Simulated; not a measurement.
Ta₄C₃

```
CELL_PARAMETERS angstrom
-4.38055 0.00000 -4.38055
-4.46904 0.00000 4.46904
0.00000 4.42479 0.00000
ATOMIC_POSITIONS crystal
Ta 0.75000 0.25000 0.50000
Ta 0.25000 0.75000 0.50000
Ta 0.50000 0.00000 0.00000
Ta 0.00000 0.50000 0.00000
Ta 0.75000 0.75000 0.50000
Ta 0.25000 0.25000 0.50000
Ta 0.50000 0.50000 0.00000
Ta 0.00000 0.00000 0.00000
C 0.75000 0.75000 0.00000
C 0.25000 0.25000 0.00000
C 0.50000 0.50000 0.50000
C 0.00000 0.00000 0.50000
C 0.75000 0.25000 0.00000
C 0.25000 0.75000 0.00000
```

Space group Cmmm; a structure from a database of computed crystals, not necessarily the ambient phase; changed on purpose from its base cell (strain -0.0200 x Voigt [0, 0, 0, 0, 1, 0], atoms carried along).

The calculation used DFT r2SCAN, scalar-relativistic, plane waves, PAW.

The density is the valence pseudo-density of a PAW calculation; it isn't the true density close to the nuclei.

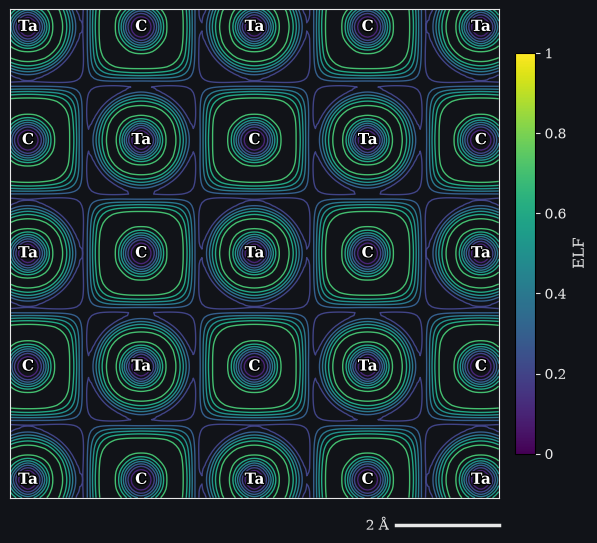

Figure 1. Electron localisation function on the (11̄0) plane of the conventional cell.

> Describe what can be read from this map.

- The plane passes through Ta and C nuclei.
- Ta–C (2.21 Å): the ELF peaks at about 0.80 in the valence shell of C, 0.7 Å from its nucleus, and is about 0.20 at the midpoint.
- The features right at Ta lie inside the PAW spheres, where the map follows smoothed inner orbitals and isn't to be read closely.

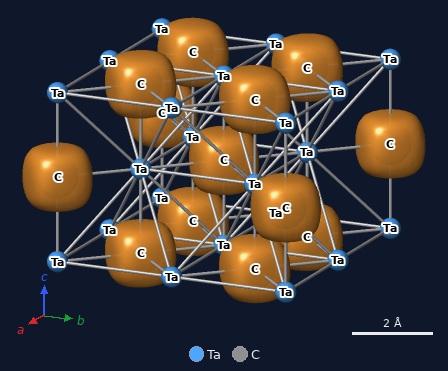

Figure 2. Isosurface of the ELF at 0.7 (orange), seen at an oblique angle. Core shells and regions of very low density are left out. Sticks mark near contacts.

> What do the ELF domains correspond to?

The surface consists of six regions wrapped around C (the valence shell of each), counted in one cell of 14 atoms. Any copies at cell faces, edges or corners count once. Along the contacts the grid gives the following. Ta–Ta (3.10 Å): the ELF is about 0.35 at the midpoint.

> Does the calculation make it a metal, or give it a gap?

It has no gap at the Fermi level at this level of theory.

The r2SCAN single point behind this (7 atoms in its input) took 35 s (wall time) on 2 threads of virtual AMD Turin (Zen 5), with a peak memory of 0.95 GiB. Command: `dft run input.yaml --threads 2 --pin off --max-ram 5120MiB --backend cpu --events-out ev --progress --plain --runs-dir out`. The host was shared with other jobs. The program was a development build.
